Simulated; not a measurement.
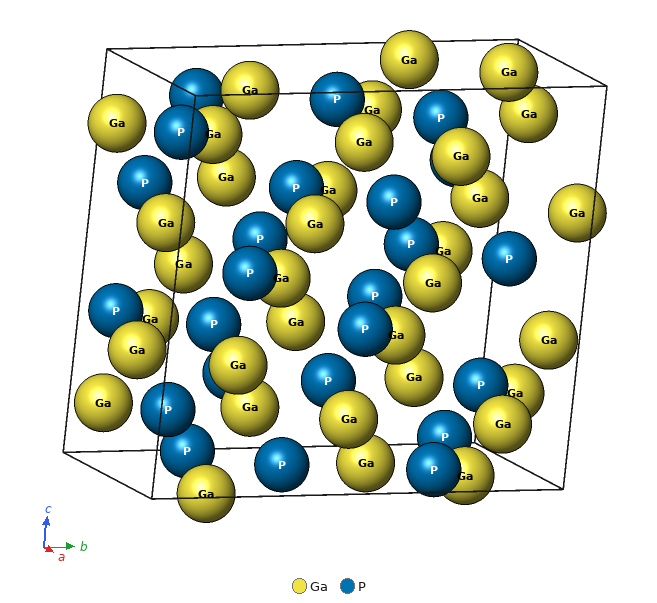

An orthographic spheres-only view of the structure, from a general direction. The parallelepiped is the simulation cell. Cell: a = 10.056 Å, b = 10.056 Å, c = 10.056 Å, α = 83.90°, β = 83.90°, γ = 83.90°.

Characterise what is shown.

The formula is Ga$_{23}$P$_{24}$. Space group: R3 (No. 146). Lattice: rhombohedral (trigonal R). Cell content 23 Ga, 24 P; Z = 1. Ga sits among four P in a distorted tetrahedral arrangement at about 2.4 Å.

The cell started as a structure listed in the Materials Project, repeated into a supercell with a point defect put in. The atoms were relaxed in a fixed cell with DFT PBE, scalar-relativistic, plane waves, PAW.

Cost: the PBE relaxation behind this (47 atoms in its input) took 70 s of wall time on 4 threads of virtual AMD Turin (Zen 5), with a peak memory of 4.6 GiB. The host was shared, and the program was a development build.
